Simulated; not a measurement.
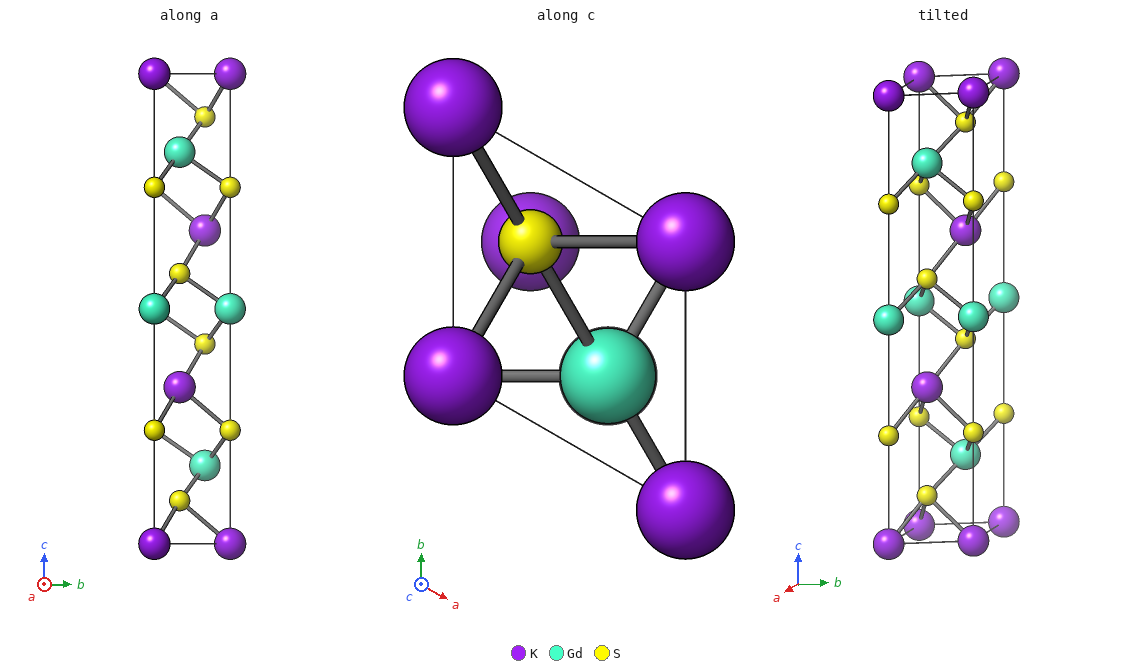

A ball-and-stick picture of a crystal structure, seen along the a axis, along the c axis and slightly off an axis. The parallelepiped is the conventional unit cell.

Bond cut-offs: Gd–S up to 3.58 Å, K–S up to 3.87 Å (cut-off distances).

Question: What is the chemical formula?

Answer: KGdS$_{2}$. The cell holds 3 K, 3 Gd, 6 S, counting shared atoms by their share.

Question: Which Bravais lattice does it have?

Answer: Rhombohedral (trigonal R) lattice; the crystal system is trigonal.

Question: What is the Hermann-Mauguin symbol of the space group?

Answer: R-3m (No. 166), with K on 3a, Gd on 3b and S on 6c.

Question: Name the structure type.

Answer: Α-NaFeO₂ type.

Question: How do the bonded atoms link up through the crystal?

Answer: With all bonds counted the structure is a three-dimensional framework. Leaving out the bonds to K, what remains is GdS2 layers parallel to (001).

The picture shows a measured structure from the Crystallography Open Database, scaled to 97.4 % of the listed volume; the geometry isn't optimised. A calculation with the program used it as input.

At this level of theory the cell isn't at rest (force components up to 1.3 eV/Å), so its distances can differ from those at equilibrium, the more so the softer the solid.

Timing: the run behind this (4 atoms in its input) needed 40 s of wall time on 2 threads (processor not recorded). The program was a development build.
